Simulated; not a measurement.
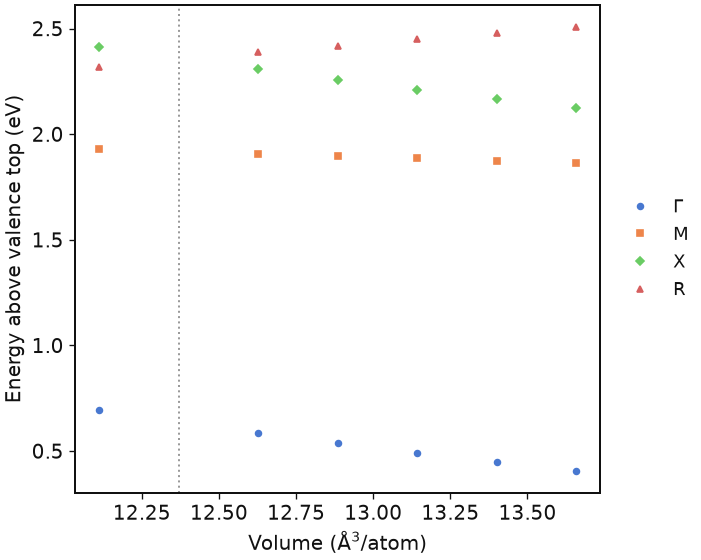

Lowest conduction level at each named k point, counted from the valence-band top at Γ. One run is left out (dotted line).

System: Cu2O, space group Pn-3m (No. 224), 6 atoms in the cell. The cell is scaled at fixed shape and fractional positions. Level of theory: LDA, built-in PAW, no spin polarisation, no spin-orbit coupling, 6×6×6 k mesh, 420 eV cutoff, Fermi-Dirac smearing of 0.05 eV.

```
       volume  Γ (eV)  M (eV)  X (eV)  R (eV)
12.11 Å³/atom    0.69    1.93    2.41    2.32
12.63 Å³/atom    0.59    1.91    2.31    2.39
12.88 Å³/atom    0.54    1.90    2.26    2.42
13.14 Å³/atom    0.49    1.89    2.21    2.45
13.40 Å³/atom    0.45    1.87    2.17    2.48
13.66 Å³/atom    0.41    1.86    2.12    2.51
```

Estimate the values at 12.37 Å³/atom.

Answer. Fits through the other points against the logarithm of the volume give 0.64 eV at Γ, 1.92 eV at M, 2.36 eV at X and 2.35 eV at R (straight lines). The run itself gives 0.64, 1.92, 2.36 and 2.35 eV, within 0.01 eV of the estimates.

Which of these conduction levels is lowest, and does that change?

Answer. The lowest is the one at Γ, over the whole range, so among these points the gap stays direct.

What are the deformation potentials dE/d ln V?

Answer. Straight lines against ln V have slopes of −2.4 eV at Γ, −0.6 eV at M, −2.4 eV at X and +1.6 eV at R.

The PAW data sets were made with another functional. LDA, GGA and most meta-GGA functionals understate gaps.

Time and hardware: 7 timed runs behind this (LDA single point; inputs of 6 atoms) needed 2.6 to 4.5 s of wall time each (median 2.9 s), on one thread of Intel Xeon at 2.3 GHz. Launch command: `dft run input.yaml --threads 1 --pin off --max-ram 3584MiB --backend cpu --events-out ev --progress --plain --runs-dir out`. The hosts were shared, and the program was a development build.
